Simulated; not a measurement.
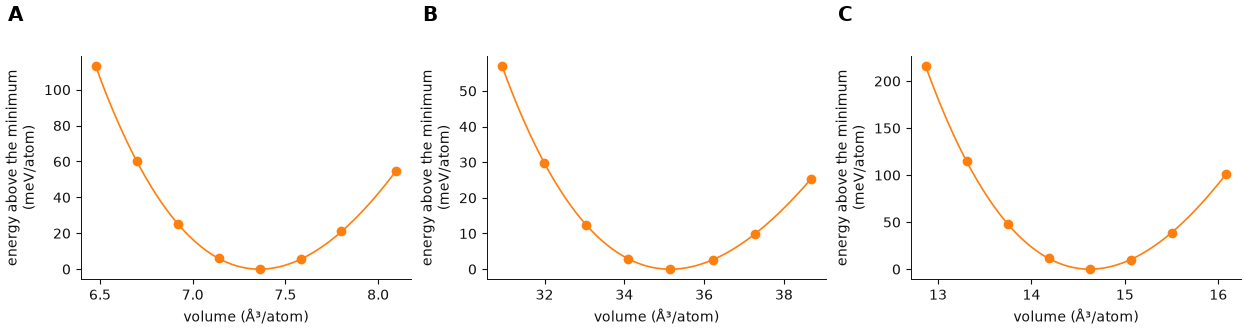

Each panel shows the energy above the minimum against volume for one of these solids: CrB₄, Immm (No. 71); CsHgBr₃, Pm-3m (No. 221); TiOs, Pm-3m (No. 221).

Method: third-order Birch-Murnaghan fit to density functional energies at scaled volumes of the given relaxed cell, shape and atoms relaxed at each volume; energies count from the fitted minimum; plane waves with PAW datasets, Γ-centred k mesh. Level: r2SCAN, no spin polarisation.

Question: Match the panels to the solids.

Answer: A is CrB₄ (energy above the minimum from 0.0 meV/atom to 113.0 meV/atom, V0 7.36 Å³/atom, B0 278 GPa); B is CsHgBr₃ (energy above the minimum from 0.0 meV/atom to 56.9 meV/atom, V0 35.15 Å³/atom, B0 27.8 GPa); C is TiOs (energy above the minimum from 0.0 meV/atom to 215.8 meV/atom, V0 14.62 Å³/atom, B0 263 GPa).

For CrB₄, limits of the calculation: no spin polarisation, a magnetic state may lie lower.

Run times: 24 of the runs behind this (inputs of 2 to 5 atoms) took 9.3 s to 4 min of wall time each (median 18 s), on one thread of Arm Neoverse V1. The hosts were shared, so the times are rough. The program was a development build.
